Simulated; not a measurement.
## TlCl: single-point calculation

System: TlCl (2 atoms in the cell).
Method: DFT, LDA, paw_fr, spin-orbit coupling.

The structure derives from an entry of the Crystallography Open Database. Figures and captions count atoms from 1; the log counts them from 0 in places.

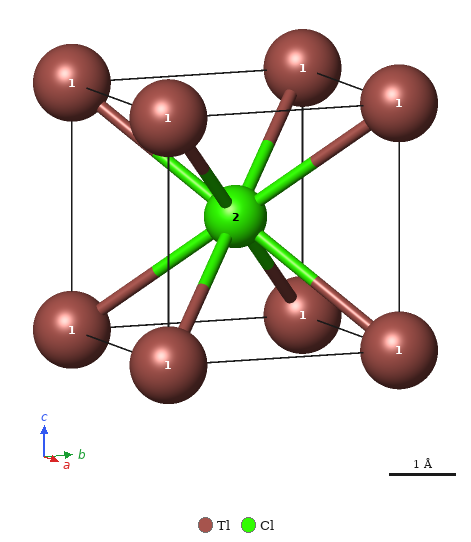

*The input geometry (ball-and-stick view of the cell of the calculation, seen slightly off an axis; atoms are numbered from 1 in the order of the input).*

Near neighbours in the crystal (not all of them lie inside the picture): Tl has 8 Cl at 3.32 Å; Cl has 8 Tl at 3.32 Å.

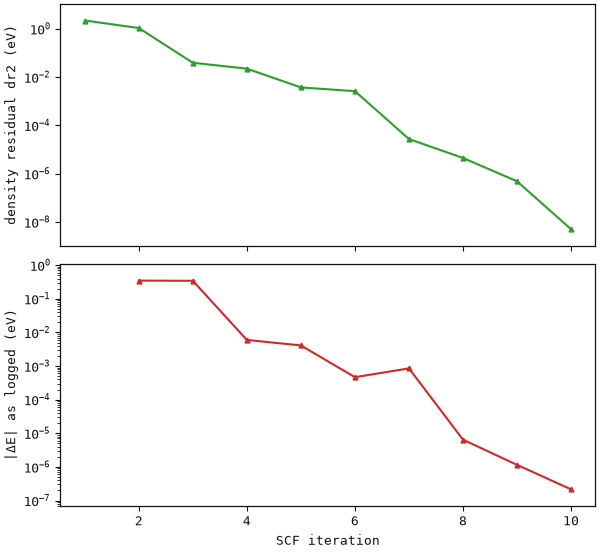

*Convergence of the self-consistent field: density residual dr2 and size of the energy change against the SCF iteration.*

The residual falls at every step.

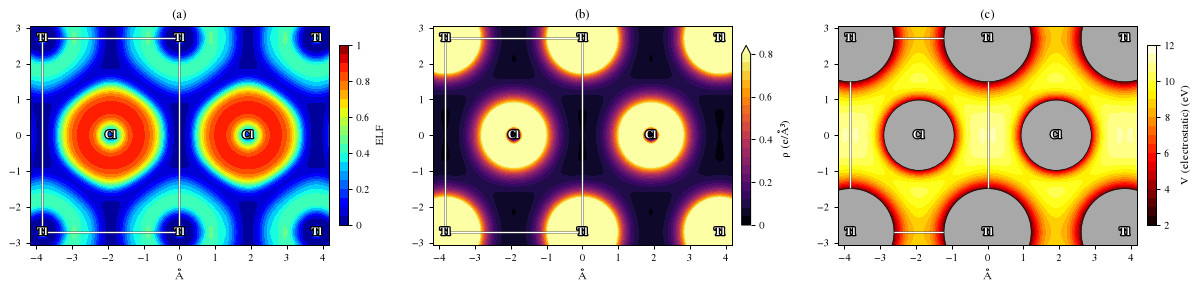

*(a) ELF; (b) valence electron density; (c) electrostatic potential energy of an electron on the (110) plane of the conventional cell. Grey discs, where drawn, cover atomic cores.*

Atoms in the plane: Tl and Cl. Away from the nuclei the density in this plane falls to 0.04 e/Å³ at its lowest. Outside the cores the potential energy rises away from the atoms and is highest about 1.8 Å from the nearest atoms; outside the discs it spans about 8 eV, and its zero is arbitrary. In a PAW calculation such maps are meaningful between the atoms, not at the nuclei.

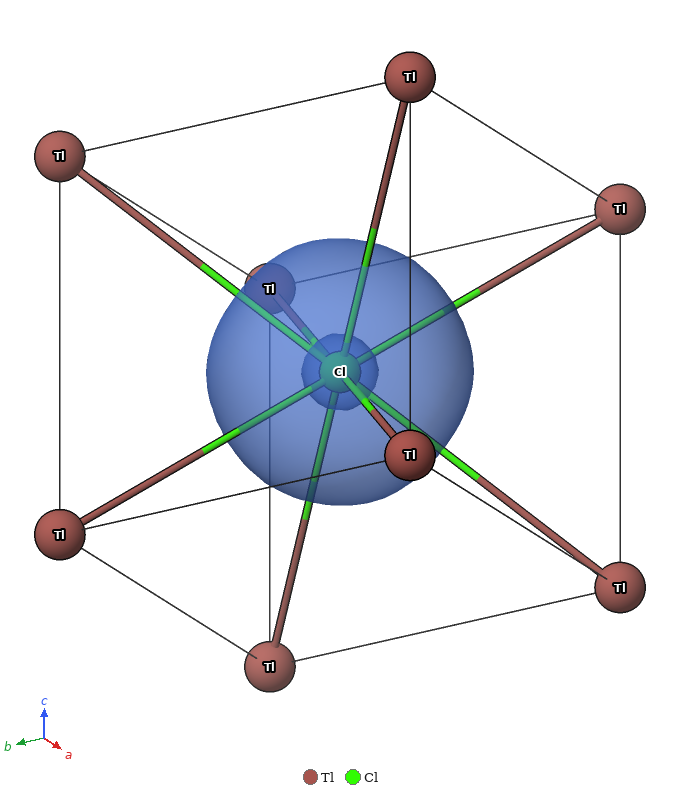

*Isosurface of the electron localisation function at 0.65 (blue), seen at an oblique angle. Core shells and regions of very low density are left out. Sticks mark near contacts. The outline is the cell set on symmetry axes.*



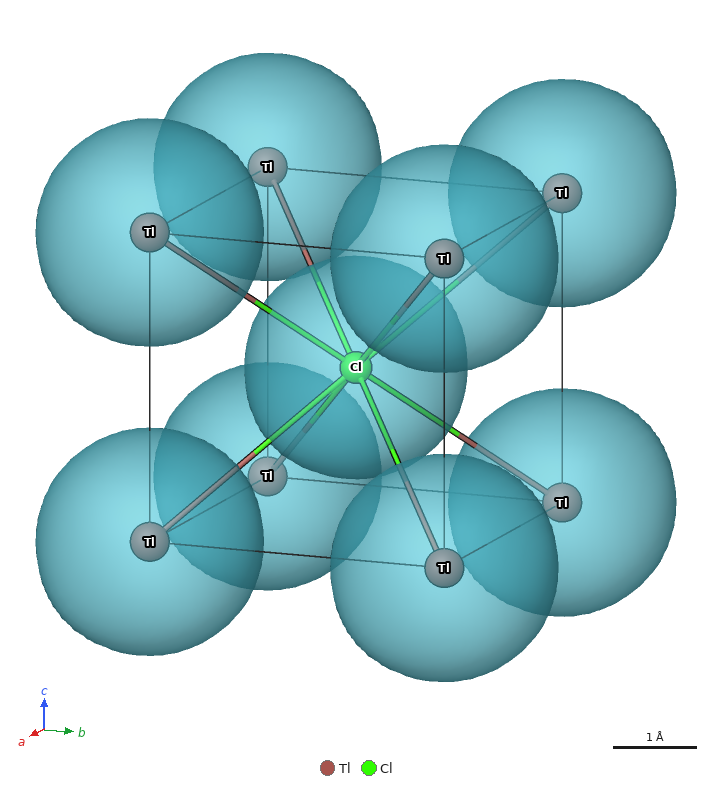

*Isosurface of the valence electron density at 0.15 e/Å³ (cyan), seen slightly off an axis. Sticks mark near contacts. The outline is the cell set on symmetry axes.*

At this value the density breaks into separate islands; it holds about 85 % of the electrons treated as valence (semicore included). It is pinched off along the Tl–Cl (3.32 Å) contacts. On the grid the lowest density along these lines, outside the cores, is 0.1 e/Å³ (Tl–Cl, 3.32 Å).

The input that produced these results follows, with the program's output.

The input:
```yaml
crystal:
  lattice:
    - [3.83445971, 0.0, 0.0]
    - [0.0, 3.83445971, 0.0]
    - [0.0, 0.0, 3.83445971]
  atoms:
    - { symbol: Tl, position: [0.0, 0.0, 0.0] }
    - { symbol: Cl, position: [0.5, 0.5, 0.5] }
  symmetry: { tolerance: 0.0003 }
kpoints:
  mp_grid: { grid: [5, 5, 5], shift: [0, 0, 0] }
magnetization:
  noncollinear: true
  spin_orbit: true
scf:
  occupations: { method: fermi_dirac }
  mixing: { algorithm: anderson, beta: 0.1, ndim: 16 }
hamiltonian:
  pseudopotentials: { kind: paw_fr }
  xc: lda
basis:
  ecutwfc: 420
output:
  forces: true
  stress: true
  eigenvalues: true
  write_density: true
  write_potential: true
  elf: true
  volumetric_format: npy
```

Run as:
```bash
dft run input.yaml --threads 1 --pin off --max-ram 2560MiB --backend cpu --events-out ev --progress --plain --runs-dir out
```

Output:
```
Engine: dft, x86_64-unknown-linux-gnu
Pseudopotentials: kind: paw_fr
Pseudopotential: Tl, paw_fr, valence charge 13, recommended cutoff 420 eV (normal), Tl.paw#standard-fr
Pseudopotential: Cl, paw_fr, valence charge 7, recommended cutoff 420 eV (normal), Cl.paw#standard-fr
Functional definition: SPW92
  exchange = slater_x
  correlation = pw_c
non-collinear run that drives no moment, with spin-orbit: no starting moment large enough to seed its density (crystal.atoms[].spin), no starting occupations that ask for one, no magnetisation constraint and no magnetic field, so the semilocal B_xc is pinned to zero
Crystal: 2 atoms, lattice volume = 56.378 Å³
Basis set: ecut = 420 eV, 1141 PW (Γ)
Bands: 28, of which v1, the nominal top of the filled ones, is band 20 counted from 1 (19 counted from 0)
Symmetry: 48 space group operations + 48 with time reversal
Magnetic group: BNS 221.93 (UNI 1595), of the structure as read, at distance tolerance 1.2e-3 Å
k-points: 10 of 125
Projection manifold: j_resolved (fully-relativistic pseudo-atomic orbitals)
Non-local potential: Tl, projectors of the file, l = 0: 2, l = 1: 4, l = 2: 4, l = 3: 2
Non-local potential: Cl, projectors of the file, l = 0: 2, l = 1: 4, l = 2: 4
PAW form: soft (Blöchl's): semilocal exchange-correlation on the pseudo side does not see the compensation charge
PAW frozen core: Tl, regenerated for the run's functional, and the local potential with it (the file was generated under x = pbe(κ = 0.804, μ = 0.2195149727645171), c = pbe(β = 0.06672455060314922))
PAW frozen core: Cl, regenerated for the run's functional, and the local potential with it (the file was generated under x = pbe(κ = 0.804, μ = 0.2195149727645171), c = pbe(β = 0.06672455060314922))
PAW one-centre angular grid: Tl, 590 points (default); XC on 64 Gauss nodes
PAW one-centre angular grid: Cl, 110 points (default); XC on 64 Gauss nodes
Initial density: superposition of atomic densities (chi_scale 0.1, normalization cell, long waves kept (reshape's long-wave potential 0.00 eV rms))
Initial wavefunctions: pseudopotential atomic-orbital guess
Functional: x = slater, c = lda
SCF iter   1: F=—  HF=-12227.071019 eV  |F-HF|=—  |Δ(HF+E_count)|=         —  Δρ=4.47e-2  dr2=2.19e0  dr2_m=0.00e0 (ungated)  ethr=3.10e-3  |M|=0.00e0 ∫|m|=0.00e0 μB  |m|>n=0.0e0 m-floor=0.0e0 τ_xc=0.0e0  β_m=0.10  ⟨swp⟩=9.2  Hψ=788  notcnv=0  defer=2
preconditioner: auto → none  [insulator: Δε(μ)=1.338 eV  Ē_g=13.655 eV  σ=0.100 eV  W_gap=1.00  n_scr=6 (ndim 16)  ℏωp=22.1 eV  f_vac=0.000  D(μ)=0.00/eV (n_scr^D=0)  ε∞_Penn≈3.6]
SCF iter   2: F=—  HF=-12226.725418 eV  |F-HF|=—  |Δ(HF+E_count)|=   3.46e-1  Δρ=3.16e-2  dr2=1.07e0  dr2_m=0.00e0 (ungated)  ethr=3.10e-3  |M|=0.00e0 ∫|m|=0.00e0 μB  |m|>n=0.0e0 m-floor=0.0e0 τ_xc=0.0e0  β_m=0.10  ⟨swp⟩=2.0  Hψ=205  notcnv=0  defer=18  κ⁻¹=1.0e0(r=1)
SCF iter   3: F=—  HF=-12226.383799 eV  |F-HF|=—  |Δ(HF+E_count)|=   3.42e-1  Δρ=7.82e-3  dr2=3.89e-2  dr2_m=0.00e0 (ungated)  ethr=3.10e-3  |M|=0.00e0 ∫|m|=0.00e0 μB  |m|>n=0.0e0 m-floor=0.0e0 τ_xc=0.0e0  β_m=0.10  ⟨swp⟩=3.0  Hψ=278  notcnv=0  defer=18  κ⁻¹=1.4e-4(r=2)
SCF iter   4: F=—  HF=-12226.377834 eV  |F-HF|=—  |Δ(HF+E_count)|=   5.97e-3  Δρ=5.95e-3  dr2=2.23e-2  dr2_m=0.00e0 (ungated)  ethr=1.94e-4  |M|=0.00e0 ∫|m|=0.00e0 μB  |m|>n=0.0e0 m-floor=0.0e0 τ_xc=0.0e0  β_m=0.10  ⟨swp⟩=2.0  Hψ=299  notcnv=0  defer=22  κ⁻¹=1.2e-5(r=3)
SCF iter   5: F=—  HF=-12226.373744 eV  |F-HF|=—  |Δ(HF+E_count)|=   4.09e-3  Δρ=3.01e-3  dr2=3.71e-3  dr2_m=0.00e0 (ungated)  ethr=1.11e-4  |M|=0.00e0 ∫|m|=0.00e0 μB  |m|>n=0.0e0 m-floor=0.0e0 τ_xc=0.0e0  β_m=0.10  ⟨swp⟩=2.0  Hψ=229  notcnv=0  defer=22  κ⁻¹=3.8e-7(r=4)
SCF iter   6: F=—  HF=-12226.374208 eV  |F-HF|=—  |Δ(HF+E_count)|=   4.65e-4  Δρ=1.69e-3  dr2=2.60e-3  dr2_m=0.00e0 (ungated)  ethr=1.85e-5  |M|=0.00e0 ∫|m|=0.00e0 μB  |m|>n=0.0e0 m-floor=0.0e0 τ_xc=0.0e0  β_m=0.10  ⟨swp⟩=2.0  Hψ=229  notcnv=0  defer=22  κ⁻¹=9.3e-8(r=5)
SCF iter   7: F=—  HF=-12226.373357 eV  |F-HF|=—  |Δ(HF+E_count)|=   8.51e-4  Δρ=1.58e-4  dr2=2.71e-5  dr2_m=0.00e0 (ungated)  ethr=1.30e-5  |M|=0.00e0 ∫|m|=0.00e0 μB  |m|>n=0.0e0 m-floor=0.0e0 τ_xc=0.0e0  β_m=0.10  ⟨swp⟩=2.1  Hψ=222  notcnv=0  defer=22  κ⁻¹=9.4e-9(r=6)
SCF iter   8: F=—  HF=-12226.373351 eV  |F-HF|=—  |Δ(HF+E_count)|=   6.46e-6  Δρ=6.91e-5  dr2=4.46e-6  dr2_m=0.00e0 (ungated)  ethr=1.35e-7  |M|=0.00e0 ∫|m|=0.00e0 μB  |m|>n=0.0e0 m-floor=0.0e0 τ_xc=0.0e0  β_m=0.10  ⟨swp⟩=2.0  Hψ=223  notcnv=0  defer=22  κ⁻¹=4.5e-10(r=7)
SCF iter   9: F=—  HF=-12226.373349 eV  |F-HF|=—  |Δ(HF+E_count)|=   1.15e-6  Δρ=1.94e-5  dr2=4.82e-7  dr2_m=0.00e0 (ungated)  ethr=2.23e-8  |M|=0.00e0 ∫|m|=0.00e0 μB  |m|>n=0.0e0 m-floor=0.0e0 τ_xc=0.0e0  β_m=0.10  ⟨swp⟩=2.0  Hψ=153  notcnv=0  defer=22  κ⁻¹=7.9e-12(r=8)
SCF iter  10: F=-12226.373349 eV  HF=-12226.373349 eV  |F-HF|=1.52e-9  |Δ(HF+E_count)|=   2.15e-7  Δρ=3.52e-6  dr2=4.99e-9  dr2_m=0.00e0 (ungated)  ethr=5.00e-10  |M|=0.00e0 ∫|m|=0.00e0 μB  |m|>n=0.0e0 m-floor=0.0e0 τ_xc=0.0e0  ⟨swp⟩=13.5  Hψ=900  notcnv=0
SCF 1 converged in 10 iterations: F = -12226.373349 eV  dr2 = 4.99e-9
  greatest PAW one-centre occupation: 0.965 electrons in one spin orbital (limit 2), on the Tl atom at site 0 (counted from 0), in its partial waves of l = 2
SCF converged after 10 iterations
Stability not checked: this state was not tested for a lower state beside it, because the mixer in use, unlike msr1, does not test its closes by its own steps (another_mixer; see scf.mixing.algorithm and scf.lower_state_search)
Magnetization: |M| = 0.0000 μB,  M = (+0.0000, +0.0000, +0.0000) μB
Absolute magnetization: 0.0000 μB (∫|m|)
  site 0: m = (+0.0000, +0.0000, +0.0000) μB, |m| = 0.0000 μB  (R = 1.37 Å)
  site 1: m = (+0.0000, +0.0000, +0.0000) μB, |m| = 0.0000 μB  (R = 1.37 Å)
Free energy (F): -12226.373349 eV
Harris-Foulkes:  -12226.373349 eV  (|F-HF|=1.52e-9)
Internal energy: -12226.373346 eV  (E = F + TS)
E sigma→0 (E₀):  -12226.373348 eV
Entropy (-TS):   -0.000003 eV (-0.001 meV/atom)
Fermi energy:    5.749847 eV
--- Per-component energies (eV) ---
  E_band       = -44.823683
  E_kinetic    = 491.178418
  E_local      = -1192.542626  (includes V_loc(G=0)·N_el)
  E_nonlocal   = 351.226821
  E_hartree    = 418.912902
  E_xc         = -334.150979
  E_vxc        = -263.636767  (∫ρ·V_xc dr)
  E_paw        = -10525.637144  (= ΣΔE_a)
  E_vpaw       = -268.877302  (= ΣTr[D̂ρ^β])
  E_aug_tail   = 0.000132  (compensation charges beyond the density's cutoff)
  E_ewald      = -1435.441737
  E_core_change = 0.080867  (= ΣΔE_core)
  E_smearing   = -0.000003  (= −TS)
  E_closure    = 0.000000  (closes the sum)
  Σ components = -12226.373349   (vs F -12226.373349, Δ=0.00e0)
--- Forces (eV/Å), atoms counted from 1 ---
  atom   1  Tl     0.00000000    -0.00000000    -0.00000000
  atom   2  Cl    -0.00000000    -0.00000000    -0.00000000
  max |Σ_I F_I| component: 1.68e-29 eV/Å
--- Stress (GPa, compression-positive) ---
       -3.375849       0.000000       0.000000
        0.000000      -3.375849      -0.000000
        0.000000       0.000000      -3.375849
  P = ⅓ Tr σ = -3.3758 GPa (-33.758 kbar)
--- Band table (eV; the first three rows and the last of 10) ---
  k-point 0: bands = ["-8.8519", "-8.8519", "-6.1572", "-6.1572", "-6.1572", "-6.1572", "-4.0031", "-4.0031", "-4.0031", "-4.0031", "-3.8380", "-3.8380", "0.1894", "0.1894", "3.1869", "3.1869", "3.3939", "3.3939", "3.3939", "3.3939", "10.9606", "10.9606", "12.4735", "12.4735", "12.4735", "12.4735", "13.1087", "13.1087"]
  k-point 1: bands = ["-8.7652", "-8.7652", "-6.1587", "-6.1587", "-6.1456", "-6.1456", "-4.0047", "-4.0047", "-3.9803", "-3.9803", "-3.8597", "-3.8597", "-0.1300", "-0.1300", "3.3812", "3.3812", "3.5395", "3.5395", "3.6611", "3.6611", "9.4726", "9.4726", "11.5270", "11.5270", "12.6129", "12.6129", "12.7075", "12.7075"]
  k-point 2: bands = ["-8.6158", "-8.6158", "-6.1613", "-6.1613", "-6.1315", "-6.1315", "-4.0128", "-4.0128", "-3.9475", "-3.9475", "-3.8882", "-3.8882", "-0.6009", "-0.6009", "3.6804", "3.6804", "3.7913", "3.7913", "4.5290", "4.5290", "7.1011", "7.1011", "10.7357", "10.7357", "11.8446", "11.8446", "13.2563", "13.2563"]
  k-point 9: bands = ["-8.3376", "-8.3376", "-6.1366", "-6.1366", "-6.1144", "-6.1144", "-4.0313", "-4.0313", "-3.8826", "-3.8826", "-3.8746", "-3.8746", "1.7529", "1.7529", "2.7735", "2.7735", "2.8256", "2.8256", "3.0392", "3.0392", "6.9332", "6.9332", "8.0260", "8.0260", "8.7264", "8.7264", "16.2724", "16.2724"]
```

File v_z.tsv:
```
# z_ang	v_es[eV]	v_tot[eV]	b_x[eV]	b_y[eV]	b_z[eV]
# format = dft-planar-average/11
# xc	lda
# density_cutoff_ev	1680
# datasets	Tl=:simpson_from_first_knot:soft:shift=-2164330	Cl=:simpson_from_first_knot:soft:shift=-1081316
# lattice	3.834459710	0.000000000	0.000000000
# lattice	0.000000000	3.834459710	0.000000000
# lattice	0.000000000	0.000000000	3.834459710
# sites	2
# site	81	0.000000000	0.000000000	0.000000000
# site	17	1.917229855	1.917229855	1.917229855
0.000000	-8.210385e-1	-1.159503e1	0.000000e0	0.000000e0	0.000000e0
0.142017	-6.210863e-1	-1.132595e1	0.000000e0	0.000000e0	0.000000e0
0.284034	-1.065541e-3	-1.049611e1	0.000000e0	0.000000e0	0.000000e0
0.426051	1.080981e0	-9.079114e0	0.000000e0	0.000000e0	0.000000e0
0.568068	2.610509e0	-7.149218e0	0.000000e0	0.000000e0	0.000000e0
0.710085	4.427418e0	-4.955511e0	0.000000e0	0.000000e0	0.000000e0
0.852102	6.107888e0	-2.998916e0	0.000000e0	0.000000e0	0.000000e0
0.994119	7.137534e0	-1.832398e0	0.000000e0	0.000000e0	0.000000e0
1.136136	7.239707e0	-1.736106e0	0.000000e0	0.000000e0	0.000000e0
1.278153	6.518475e0	-2.579325e0	0.000000e0	0.000000e0	0.000000e0
1.420170	5.383483e0	-3.905330e0	0.000000e0	0.000000e0	0.000000e0
1.562187	4.255532e0	-5.246466e0	0.000000e0	0.000000e0	0.000000e0
1.704204	3.396772e0	-6.293765e0	0.000000e0	0.000000e0	0.000000e0
1.846221	2.935125e0	-6.868076e0	0.000000e0	0.000000e0	0.000000e0
1.988238	2.935125e0	-6.868076e0	0.000000e0	0.000000e0	0.000000e0
2.130255	3.396772e0	-6.293765e0	0.000000e0	0.000000e0	0.000000e0
2.272272	4.255532e0	-5.246466e0	0.000000e0	0.000000e0	0.000000e0
2.414289	5.383483e0	-3.905330e0	0.000000e0	0.000000e0	0.000000e0
2.556306	6.518475e0	-2.579325e0	0.000000e0	0.000000e0	0.000000e0
2.698323	7.239707e0	-1.736106e0	0.000000e0	0.000000e0	0.000000e0
2.840341	7.137534e0	-1.832398e0	0.000000e0	0.000000e0	0.000000e0
2.982358	6.107888e0	-2.998916e0	0.000000e0	0.000000e0	0.000000e0
3.124375	4.427418e0	-4.955511e0	0.000000e0	0.000000e0	0.000000e0
3.266392	2.610509e0	-7.149218e0	0.000000e0	0.000000e0	0.000000e0
3.408409	1.080981e0	-9.079114e0	0.000000e0	0.000000e0	0.000000e0
3.550426	-1.065541e-3	-1.049611e1	0.000000e0	0.000000e0	0.000000e0
3.692443	-6.210863e-1	-1.132595e1	0.000000e0	0.000000e0	0.000000e0
```

Summary:

- outcome: converged
- space group (tolerance 0.01 Å): Pm-3m (221)
- electrons treated: 20
- free energy: −12226.3733 eV
- Fermi energy: 5.750 eV
- net moment of the cell: 0.00 μB
- integrated absolute moment: 0.00 μB
- pressure: −3.38 GPa
- largest force (length of the vector): under 0.001 eV/Å
- hardware: 1 thread of Intel Xeon (Sapphire Rapids), 64 GiB of memory available, shared host
- wall time: 5.3 s
- peak memory: 0.49 GiB
